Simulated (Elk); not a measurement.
**A series of single points on Si**

System: Si (Fd-3m, 2 atoms in the cell).
Method: Kohn-Sham DFT of a periodic cell, LDA, APW+lo converged, no spin polarisation (Elk 11.2.3 (patched build)).

The 7 runs differ only in the geometry, by an even scaling of the cell at fixed fractional positions. The structure derives from a Materials Project entry.

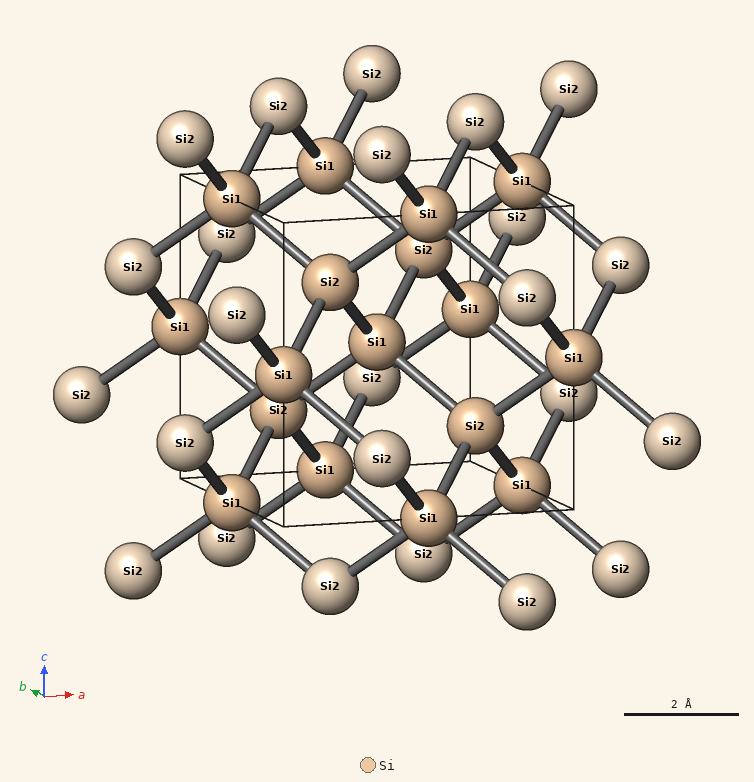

Figure 1. The structure of run 4 (ball-and-stick view of the cell 4 times as large as that of the calculation, set on its symmetry axes, seen slightly off an axis; neighbours outside the cell are drawn fainter; atoms are numbered from 1 in the order of the input). An atom can appear more than once, as a periodic image.

## Input file (elk.in) of run 4
```
tasks
  0

xctype
  3

rgkmax
  10.0

gmaxvr
  20.0

lmaxapw
  10

lmaxo
  8

nrmtscf
  1.5

nxlo
  2

lorbcnd
  .true.

nempty
  8

epspot
  1e-06

epsengy
  1e-05

maxscl
  120

stype
  3

swidth
  0.001837466

tforce
  .true.

sppath
  './'

avec
  0.00000000000 5.14355329447 5.14355329447
  5.14355329447 0.00000000000 5.14355329447
  5.14355329447 5.14355329447 0.00000000000

atoms
  1
  'Si.in'
  2
  0.5000000000 0.5000000000 0.5000000000   0.000 0.000 0.000
  0.7500000000 0.7500000000 0.7500000000   0.000 0.000 0.000

ngridk
  8 8 8
```

## Species file Si.in of run 4
```
 'Si'                                       : spsymb
 'silicon'                                  : spname
  -14.0000                                  : spzn
   51196.73458                              : spmass
  0.534522E-06    2.0800    46.0261    400    : rminsp, rmt, rmaxsp, nrmt
   7                                        : nstsp
   1   0   1   2.00000  T                   : nsp, lsp, ksp, occsp, spcore
   2   0   1   2.00000  T
   2   1   1   2.00000  T
   2   1   2   4.00000  T
   3   0   1   2.00000  F
   3   1   1   1.00000  F
   3   1   2   1.00000  F
   1                                        : apword
    0.1500   0  F                           : apwe0, apwdm, apwve
   0                                        : nlx
  3    : nlorb
   0   2                                    : lorbl, lorbord
    0.1500   0  F                           : lorbe0, lorbdm, lorbve
    0.1500   1  F
   1   2                                    : lorbl, lorbord
    0.1500   0  F                           : lorbe0, lorbdm, lorbve
    0.1500   1  F
   2   2
    0.3000   0  F
    0.3000   1  F
```

Command:
```bash
OMP_NUM_THREADS=2 elk
```

Lattice vectors (Å) and fractional positions of run 4:
```
   0.000000    2.721851    2.721851
   2.721851    0.000000    2.721851
   2.721851    2.721851    0.000000
Si  0.500000  0.500000  0.500000
Si  0.750000  0.750000  0.750000
```

Run 6 differs from it as follows:
```diff
-  0.00000000000 5.14355329447 5.14355329447
-  5.14355329447 0.00000000000 5.14355329447
-  5.14355329447 5.14355329447 0.00000000000
+  0.00000000000 5.21123938934 5.21123938934
+  5.21123938934 0.00000000000 5.21123938934
+  5.21123938934 5.21123938934 0.00000000000
```

## Results, with one run withheld

| run | volume per atom (Å³) | free energy per atom, from the lowest run given (meV) | gap on the mesh (eV) |
| --- | --- | --- | --- |
| 1 | 18.955 | 9.14 | 0.43 |
| 2 | 19.358 | 1.84 | 0.47 |
| 3 | 19.761 | 0.00 | 0.50 |
| 4 | 20.165 | 3.06 | 0.53 |
| 5 | 20.568 | 10.52 | 0.56 |
| 6 | 20.971 | ? | ? |
| 7 | 21.375 | 36.86 | 0.61 |

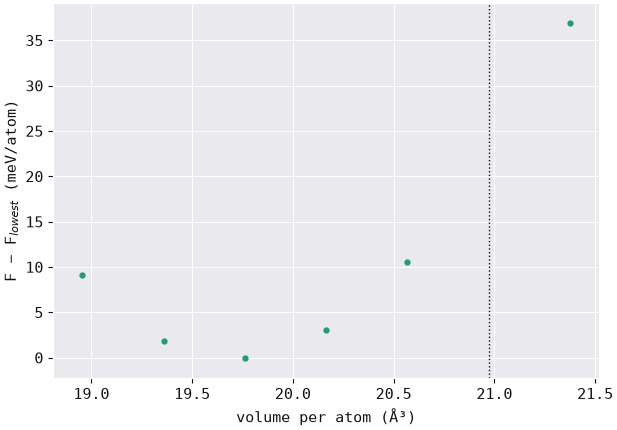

Figure 2. Free energy per atom of the runs given; the dotted line marks run 6.

Fit the runs given and predict run 6.

A cubic polynomial in V^(−2/3) (the Birch–Murnaghan form), fitted to the 6 runs given, misses them by under 0.01 meV per atom. With x = V^(−2/3) − 0.13570 Å⁻², it reads F = 1.2926 − 1950.9 x + 7.0698e+05 x² + 8.937e+05 x³ (meV per atom). At run 6 it gives 21.90 meV per atom, and the run itself gives 21.92. The fit has its minimum at 19.704 Å³ per atom, where V d²F/dV² gives 96.5 GPa: the bulk modulus at this level, since symmetry fixes the shape and the positions. The gap on the mesh goes, without turning, from 0.43 eV in run 1 to 0.61 eV in run 7; run 6 has 0.59 eV. These are gaps of this functional on this mesh, which can miss the band edges; they aren't the measured gap.

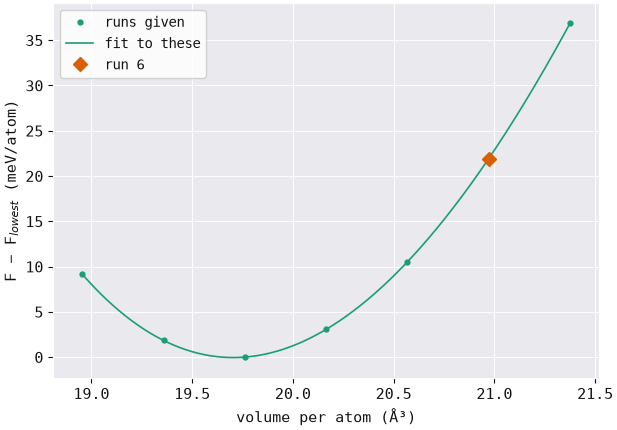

Figure 3. The fit and the withheld run.

## End of the output (run 6)
```
[...]



Charges :
 core                        :    20.00000000
 valence                     :    8.000000000
 interstitial                :    4.096168090
 muffin-tins (core leakage)
  species : 1 (Si)
   atom 1                    :    11.95191595     (  0.2525387842E-02)
   atom 2                    :    11.95191595     (  0.2525387842E-02)
 total in muffin-tins        :    23.90383191
 total calculated charge     :    27.99497722
 total charge                :    28.00000000
 error                       :   0.5022779763E-02

┌──────────────────────────────┐
│ Self-consistent loop stopped │
└──────────────────────────────┘

Warning : core states of species 1 leak from the muffin-tin :   0.2525387842E-02

Wrote STATE.OUT

Forces :
 species :    1 (Si)
  atom :    1
   Hellmann-Feynman          :    -0.00000000    0.00000000    0.00000000
   IBS                       :     0.00000000   -0.00000000   -0.00000000
   total force               :     0.00000000   -0.00000000    0.00000000
   total magnitude           :     0.00000000
  atom :    2
   Hellmann-Feynman          :     0.00000000    0.00000000   -0.00000000
   IBS                       :    -0.00000000    0.00000000    0.00000000
   total force               :    -0.00000000    0.00000000   -0.00000000
   total magnitude           :     0.00000000
```

Warnings of the run: core states of species 1 leak from the muffin-tin.

Timing: 7 timed runs behind this (LDA equation of state; inputs of 2 atoms) took 33 to 39 s of wall time each (median 36 s), on 2 threads of Arm Neoverse V2. The hosts were shared with other jobs, which can slow a run.
